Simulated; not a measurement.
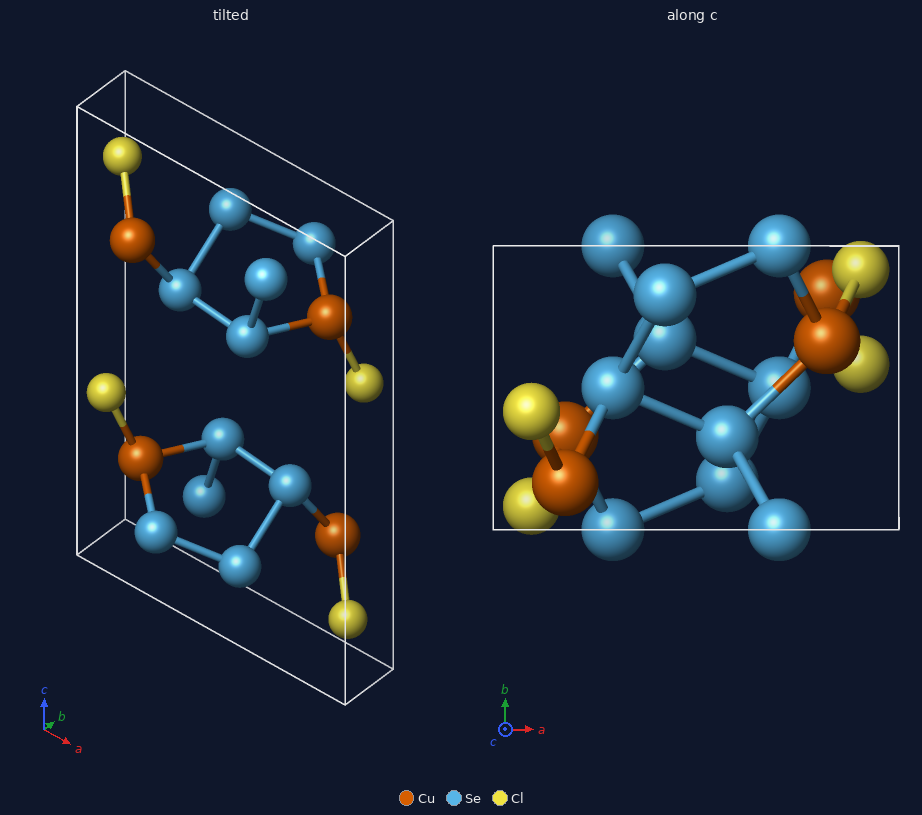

The image is a ball-and-stick drawing of a crystal, viewed slightly off an axis and along the c axis. The parallelepiped is the conventional unit cell.

CuSe2Cl, space group P2_1/c (No. 14), a = 7.678 Å, b = 4.797 Å, c = 11.318 Å, α = 90.00°, β = 116.73°, γ = 90.00°. Its origin is a structure listed in the Materials Project. Earlier steps of the study may have refined or changed the cell and positions. It was the input of a calculation with the program.

This one geometry was computed with an electronic-structure code (DFT, plane waves, PAW) at five levels of theory: PBE0, PBE with spin-orbit coupling, PBE, r2SCAN and HSE06.

### Which level gives the highest pressure at this volume, and what does that say about its equilibrium volume?

Highest: PBE with spin-orbit coupling (2.8 GPa) and PBE (2.8 GPa), which points to the largest equilibrium volume. Lowest, with the smallest volume: PBE0 (1.0 GPa), r2SCAN (0.9 GPa) and HSE06 (1.2 GPa). Levels within 0.5 GPa of each other can't be told apart.

### How does the band gap change with the level of theory?

PBE with spin-orbit coupling: a gap of 0.61 eV, indirect; PBE: a gap of 0.63 eV, indirect; r2SCAN: a gap of 0.71 eV, indirect; HSE06: a gap of 1.54 eV, indirect; PBE0: a gap of 2.23 eV, indirect.

### Collect the results in a table.

| level | cutoff (eV) | k-mesh of the run's cell | gap (eV) | pressure (GPa) |
| --- | --- | --- | --- | --- |
| PBE0 | 420 | 2×4×2 | 2.23 | 1.0 |
| PBE with spin-orbit coupling | 420 | 4×6×4 | 0.61 | 2.8 |
| PBE | 420 | 4×6×4 | 0.63 | 2.8 |
| r2SCAN | 500 | 4×6×4 | 0.71 | 0.9 |
| HSE06 | 420 | 2×4×2 | 1.54 | 1.2 |

Gaps are taken on the k-mesh, the band path or extra points of each run.

Timing: 5 timed runs behind this (inputs of 16 atoms) took 7.4 s to 3.7 min of wall time each (median 48 s), on one NVIDIA H100 GPU, with 2 threads of AMD EPYC 7R13 (Zen 3). Among them: r2SCAN single point, 7.4 s; PBE band structure, 7.9 s; HSE06 single point, 1.9 min; PBE0 single point, 3.7 min. Each time covers all that its run computed. The hosts were shared, so the times are rough. The program was a development build.
